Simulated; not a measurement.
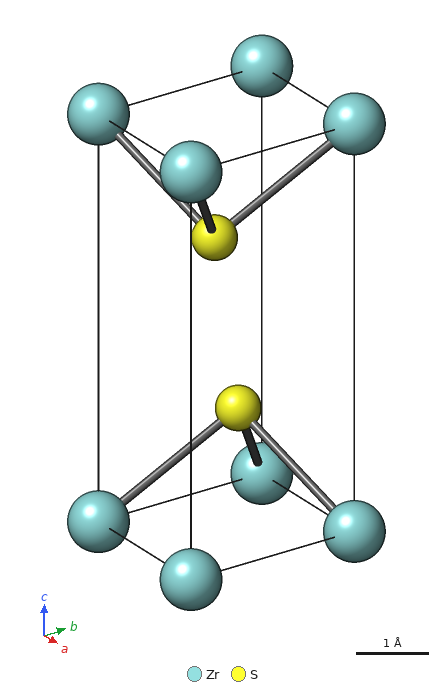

Crystal structure, ball-and-stick style, seen slightly off an axis. One simulation cell is outlined, and atoms on its boundary appear in each equivalent place.

All computed values are from DFT, PAW plane waves, PBEsol. Settings: a plane-wave cutoff of 420 eV, a 9×9×5 grid in reciprocal space, Fermi-Dirac smearing of 0.1 eV, no spin polarisation.

What does a Bader analysis give?

Answer. Zr +2.03 e; S -1.01 e.

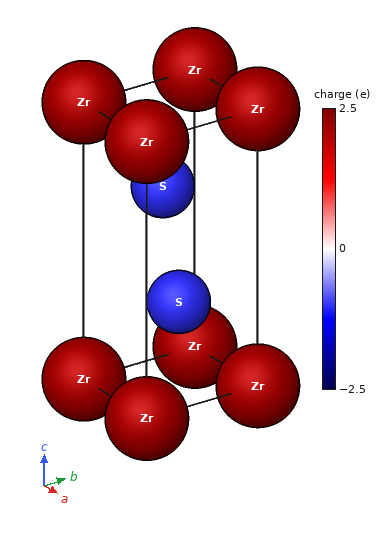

The atoms coloured by those charges.

Starting structure: a structure as deposited in the Crystallography Open Database, scaled to 97.0 % of the listed volume. It is drawn as it came out of a relaxation with the program, DFT, PAW plane waves, PBEsol.

Cost: the run behind this (3 atoms in its input) took 21 s (wall time) on 2 threads of Arm Neoverse V1, with a peak memory of 0.38 GiB. The host was shared with other jobs. The program was a development build.
